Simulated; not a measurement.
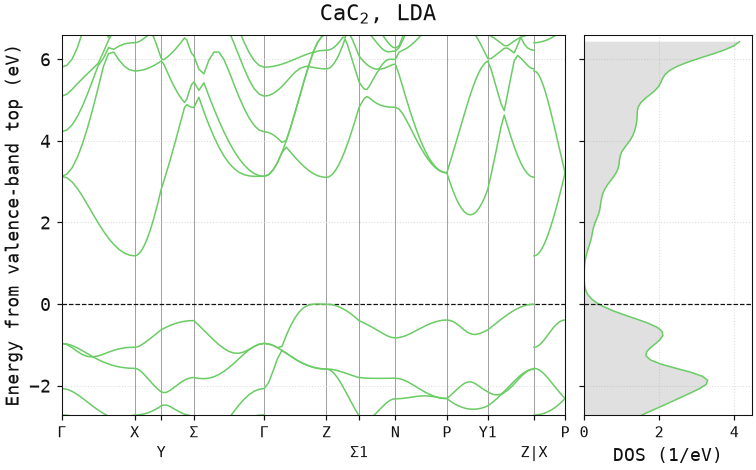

Band structure and density of states. Energies are counted from the top of the valence band. The DOS curve is built from the levels of the k mesh with Gaussians 0.55 eV wide, which also blur the band edges; ripples of that width can come from the mesh.

System: CaC₂, space group I4/mmm, 3 atoms in the primitive cell; a = 3.869 Å, c = 6.404 Å (tetragonal axes).

Level of theory: LDA, built-in PAW, no spin polarisation, no spin-orbit coupling, 10×10×10 k mesh, 420 eV cutoff.

**Metal, semiconductor or insulator, and what is the gap?**

A semiconductor. The gap along this path is 1.18 eV and indirect, from the valence-band top between Γ and Z to the conduction-band bottom at X; the smallest direct gap is 2.24 eV, at X. At Z the top valence band lies only 0.01 eV lower.

**What are the direct gaps at N, Z and Σ1?**

The direct gaps are 5.65 eV at N, 3.11 eV at Z and 5.22 eV at Σ1.

The PAW data sets were made with another functional. LDA, GGA and most meta-GGA functionals understate gaps. The cell is at −4 GPa in this functional. The cell comes from a database of computed structures, and whether it is the stable form of this composition wasn't checked. In reduced coordinates of the cell that was run, X is (0.5, −0.5, 0), Y is (0.5, −0.5, 0.182), Σ is (0.341, −0.341, 0.341), Z is (0.5, 0.5, −0.5), Σ1 is (0.659, 0.341, −0.341), N is (0.5, 0, 0), P is (0.75, −0.25, −0.25) and Y1 is (0.818, 0.182, −0.5).

A run of the LDA band structure behind this (3 atoms in its input) needed 8.4 s (wall time) on one thread of Intel Xeon at 2.3 GHz, with a peak memory of 0.38 GiB. Command: `dft run input.yaml --threads 1 --pin off --max-ram 3584MiB --backend cpu --events-out ev --progress --plain --runs-dir out`. The host was shared, so the time is rough. The program was a development build.
